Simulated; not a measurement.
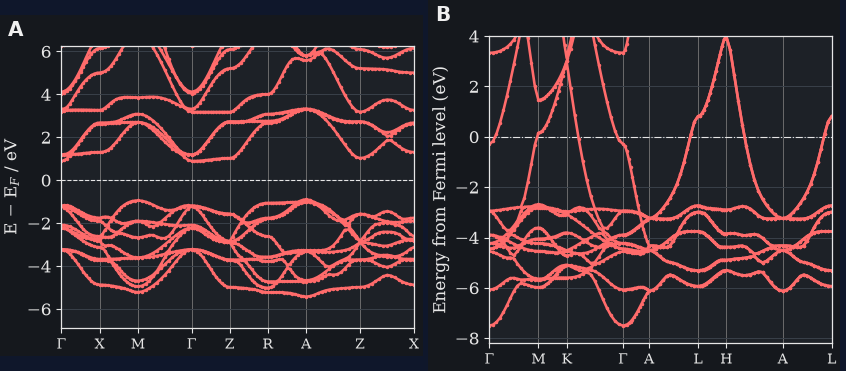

Two computed band structures (energies from the Fermi level, put mid-gap where there is a gap).

Question: Match each plot to its system.
1. BaTiO₃, space group P4mm, 5 atoms in the cell; PBEsol, the program
2. Ag, space group P6_3/mmc, 2 atoms in the cell; LDA, the program

Answer: A is 1 (BaTiO₃: gap 1.8 eV, path Γ–X–M–Γ–Z–R–A–Z–X); B is 2 (Ag: metal, path Γ–M–K–Γ–A–L–H–A–L).

Of two timed runs behind this, the shorter took 11 s of wall time and the longer 97 s, on 1 to 2 threads of Arm Neoverse V2 or Intel Xeon Platinum 8488C (Sapphire Rapids). Shared hosts; development build.
